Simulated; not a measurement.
Input

```
crystal:
  lattice:
    - [0.0, 3.62931595, 3.62931595]
    - [3.62931595, 0.0, 3.62931595]
    - [3.62931595, 3.62931595, 0.0]
  atoms:
    - { symbol: Na, position: [0.75, 0.75, 0.75] }
    - { symbol: Na, position: [0.25, 0.25, 0.25] }
    - { symbol: H, position: [0.77446435, 0.77446435, 0.22553565] }
    - { symbol: H, position: [0.22553565, 0.77446435, 0.22553565] }
    - { symbol: H, position: [0.77446435, 0.22553565, 0.22553565] }
    - { symbol: H, position: [0.22553565, 0.22553565, 0.77446435] }
    - { symbol: H, position: [0.77446435, 0.22553565, 0.77446435] }
    - { symbol: H, position: [0.22553565, 0.77446435, 0.77446435] }
    - { symbol: Pt, position: [0.0, 0.0, 0.0] }
basis:
  ecutwfc: 420
  fft_grid_basis: typed
kpoints:
  mp_grid: { grid: [8, 8, 8] }
hamiltonian:
  xc: pbesol
  pseudopotentials: { kind: paw }
scf:
  occupations: { method: gaussian, width: 0.05 }
output:
  forces: true
  stress: true
  eigenvalues: true
  bader: true
  write_density: true
  volumetric_format: npy
  elf: true
```

Run with:

```sh
dft run input.yaml --threads 2 --pin off --max-ram 4096MiB --backend cpu --events-out ev --progress --plain --runs-dir out
```

The picture shows the conventional cell (a = 7.26 Å, b = 7.26 Å, c = 7.26 Å, α = 90.00°, β = 90.00°, γ = 90.00°).

Space group Fm-3m. The cell comes from a database of computed structures, not from a measurement.

Theory: DFT PBEsol, scalar-relativistic, plane waves, PAW.

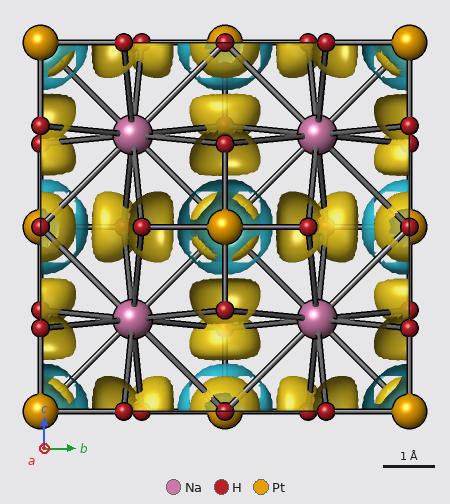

Na2H6Pt. Density of the crystal less the sum of free-atom densities: yellow surfaces at +0.06 and cyan ones at −0.06 e/Å³, in the conventional cell seen along the a axis (the regions close to the nuclei are left out). Cores are masked to 1.0 Å (Na), 0.4 Å (H) and 0.9 Å (Pt).

The plotted fields are those of the smooth pseudo-waves, so they aren't physical inside the PAW spheres.

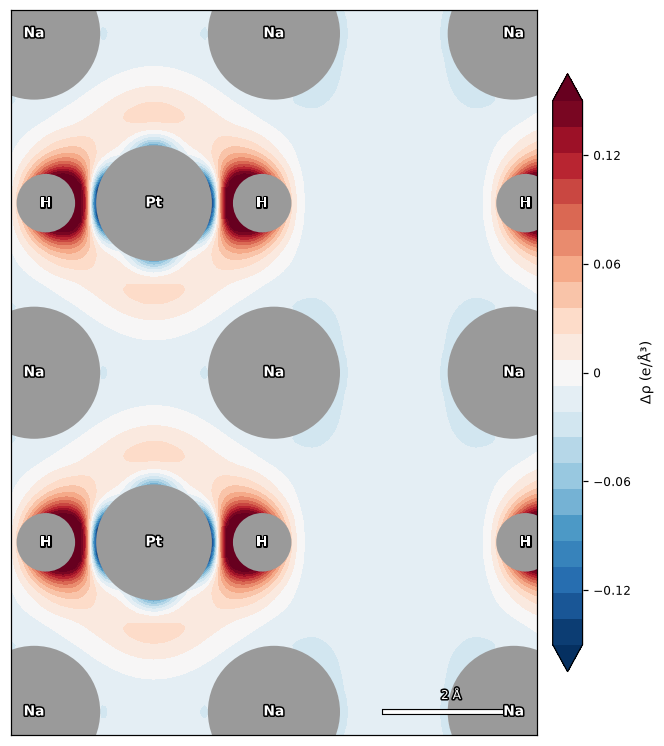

Second picture: a map on the (110) plane of the conventional cell, with grey discs over the atomic cores.

**Where does charge go when the atoms form this crystal?**

H–Pt (1.64 Å): Δρ is −0.3 e/Å³ at the midpoint (inside or at the edge of a masked core, so read it with care). Na–Pt (3.14 Å): Δρ is +0.011 e/Å³ at the midpoint. Over the whole cell, outside the masked cores, the largest gain lies at the edge of the masked core of H, and the largest loss lies in the shortest H–Pt contact, between the masked cores. The rearranged charge, half the integral of |Δρ|, is about 0.15 e an atom. Bader charges: Na +0.85, H −0.25 and Pt −0.18 e.

**Does the calculation give a gap?**

It is gapped, with a Kohn–Sham gap of 3.4 eV at the computed k-points.

Time and hardware: the run behind this (9 atoms in its input) needed 72 s on 2 threads of Arm Neoverse N1, with a peak memory of 0.39 GiB. The host was shared, so the time is rough. The program was a development build.
